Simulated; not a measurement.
**SrFe$_{2}$As$_{2}$: density, localisation and related maps**

```yaml
crystal:
  lattice:
    - [-5.53000, 0.00000, 0.00000]
    - [0.00000, 0.00000, -12.21300]
    - [0.00000, -5.46500, 0.00000]
  atoms:
    - { symbol: Sr, position: [0.75000, 0.75000, 0.00000] }
    - { symbol: Sr, position: [0.25000, 0.25000, 0.00000] }
    - { symbol: Sr, position: [0.75000, 0.25000, 0.50000] }
    - { symbol: Sr, position: [0.25000, 0.75000, 0.50000] }
    - { symbol: Fe, position: [0.50000, 0.50000, 0.75000] }
    - { symbol: Fe, position: [0.00000, 0.00000, 0.75000] }
    - { symbol: Fe, position: [0.50000, 0.00000, 0.25000] }
    - { symbol: Fe, position: [0.00000, 0.50000, 0.25000] }
    - { symbol: Fe, position: [0.50000, 0.00000, 0.75000] }
    - { symbol: Fe, position: [0.00000, 0.50000, 0.75000] }
    - { symbol: Fe, position: [0.50000, 0.50000, 0.25000] }
    - { symbol: Fe, position: [0.00000, 0.00000, 0.25000] }
    - { symbol: As, position: [0.75000, 0.38880, 0.00000] }
    - { symbol: As, position: [0.25000, 0.88880, 0.00000] }
    - { symbol: As, position: [0.75000, 0.88880, 0.50000] }
    - { symbol: As, position: [0.25000, 0.38880, 0.50000] }
    - { symbol: As, position: [0.75000, 0.11120, 0.00000] }
    - { symbol: As, position: [0.25000, 0.61120, 0.00000] }
    - { symbol: As, position: [0.75000, 0.61120, 0.50000] }
    - { symbol: As, position: [0.25000, 0.11120, 0.50000] }
```

Space group Fmmm; not relaxed (largest force 0.6 eV/Å); computed pressure about −3 GPa in this cell; spin-polarised.

Level of theory: DFT PBEsol, scalar-relativistic, plane waves, PAW.

The density is the valence pseudo-density of a PAW calculation; it isn't the true density close to the nuclei.

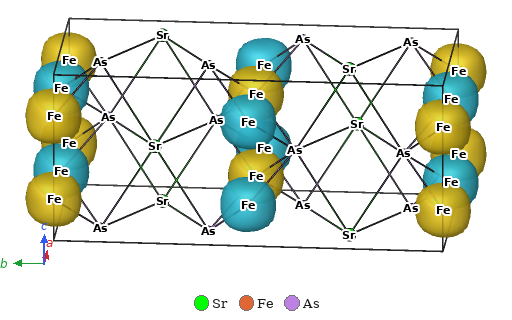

Figure 1. Isosurfaces of the magnetisation density (up minus down) at +0.1 (yellow) and −0.1 e/Å³ (cyan), seen at an oblique angle. Sticks mark near contacts.

Describe the spin distribution.

Answer. The spin density sits on Fe: +1.8 μB (×4) and −1.8 μB (×4) in one cell of 20 atoms: antiferromagnetic in this solution, which needn't be the ground state, with some nearest magnetic neighbours parallel and some opposed. The cell of the calculation (10 atoms) carries 0.0 μB of net spin moment.

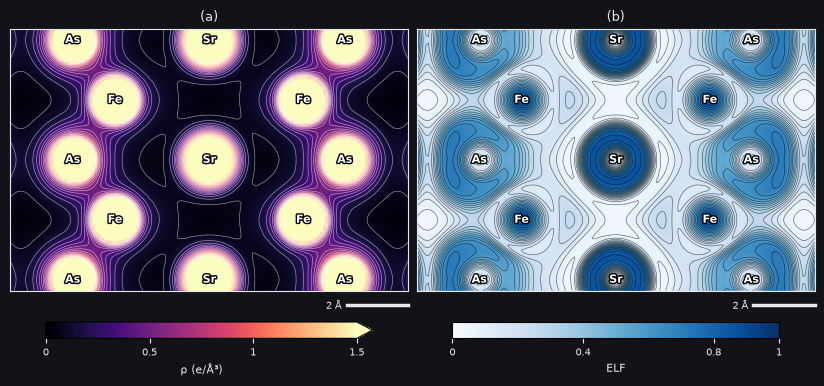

Figure 2. (a) valence pseudo-density; (b) electron localisation function on the (101̄) plane of the cell of the magnetic structure.

Describe what can be read from this map.

Answer.
- Atoms in the plane: Sr, Fe and As.
- Fe–As (2.37 Å): the density is about 0.5 e/Å³ at the midpoint; the ELF is about 0.45 at the midpoint.
- Between the atoms the lowest density in this plane is 0.04 e/Å³.
- The features right at Sr and Fe lie inside the PAW spheres, where the map follows smoothed inner orbitals and isn't to be read closely.

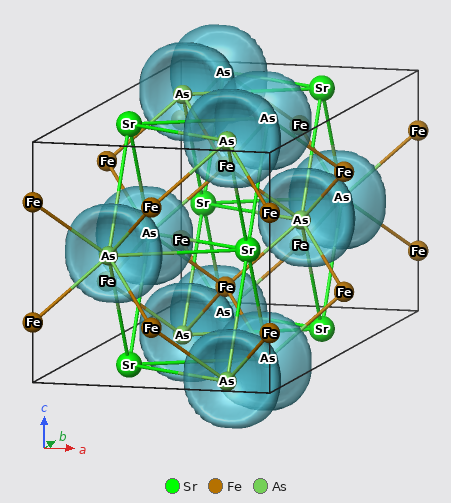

Figure 3. Isosurface of the ELF at 0.65 (cyan), seen slightly off an axis. Core shells and regions of very low density are left out. Sticks mark near contacts.

Identify the bonds, lone pairs and shells in this picture.

Answer. At this value the surface marks out eight regions wrapped around As (the valence shell of each), counted in one cell of 20 atoms. Regions shared between cells count once. Profiles from the grid: Sr–As (3.22 Å): the ELF is about 0.15 at the midpoint: no localised pair shows between them.

Does the calculation make it a metal, or give it a gap?

Answer. It has no gap at the Fermi level in this calculation.

The PBEsol single point behind this (10 atoms in its input) needed 11 min of wall time on 4 threads of Arm Neoverse V2, with a peak memory of 8.8 GiB. The command was `dft run input.yaml --threads 4 --pin off --max-ram 12288MiB --backend cpu --events-out ev --progress --plain --runs-dir out`. The host was shared with other jobs. The program was a development build.
